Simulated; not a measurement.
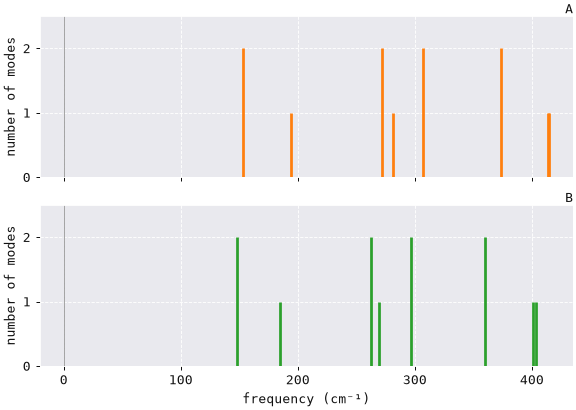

The figure compares two calculations of the zone-centre optical phonon frequencies (the three acoustic modes are left out). The first is for Al₃Ru₂, space group I4/mmm (No. 139).

Starting cell:
```cif
data_structure
_symmetry_space_group_name_H-M 'P 1'
_symmetry_Int_Tables_number 1
_cell_length_a 7.3997
_cell_length_b 7.3997
_cell_length_c 7.3997
_cell_angle_alpha 156.217
_cell_angle_beta 156.217
_cell_angle_gamma 33.884
_cell_volume 65.83
loop_
_atom_site_label
_atom_site_type_symbol
_atom_site_fract_x
_atom_site_fract_y
_atom_site_fract_z
_atom_site_occupancy
Al1 Al 0.00000 0.00000 0.00000 1
Al2 Al 0.80621 0.80621 0.00000 1
Al3 Al 0.19379 0.19379 0.00000 1
Ru1 Ru 0.60555 0.60555 0.00000 1
Ru2 Ru 0.39445 0.39445 0.00000 1
```

Method: harmonic phonon frequencies at the zone centre with atoms at rest in the given cell, without the long-range term of polar modes, the three translations left out, imaginary frequencies are negative; plane waves with PAW datasets, Γ-centred k mesh. Level: LDA, no spin polarisation.

wave cutoff 420 eV; k mesh 16×16×16; occupations Fermi–Dirac; smearing width 0.15 eV; pressure 0 GPa; phonon method linear response.

In the second, the cell is compressed by 2.0 % in volume, to 12.90 Å³/atom.

Which of A and B is the second calculation, and what did the change do?

Answer. A. The highest mode rises from 403.1 to 414.5 cm⁻¹ (+2.8 %) and the lowest optical mode rises from 148.3 to 153.4 cm⁻¹ (+3.4 %). The shift of the highest mode amounts to a Grüneisen parameter of 1.38.

For both, limits of the calculation: metal sensitive to the k mesh.

Timing: one of the runs behind this, the LDA phonon run, took 6.8 min of wall time on 2 threads of Intel Xeon 6975P-C (Granite Rapids), with a peak memory of 3.2 GiB. Launch command: `dft run input.yaml --threads 2 --pin off --max-ram 6144MiB --backend cpu --events-out ev --progress --plain --runs-dir out`. The host was shared with other jobs. The program was a development build.
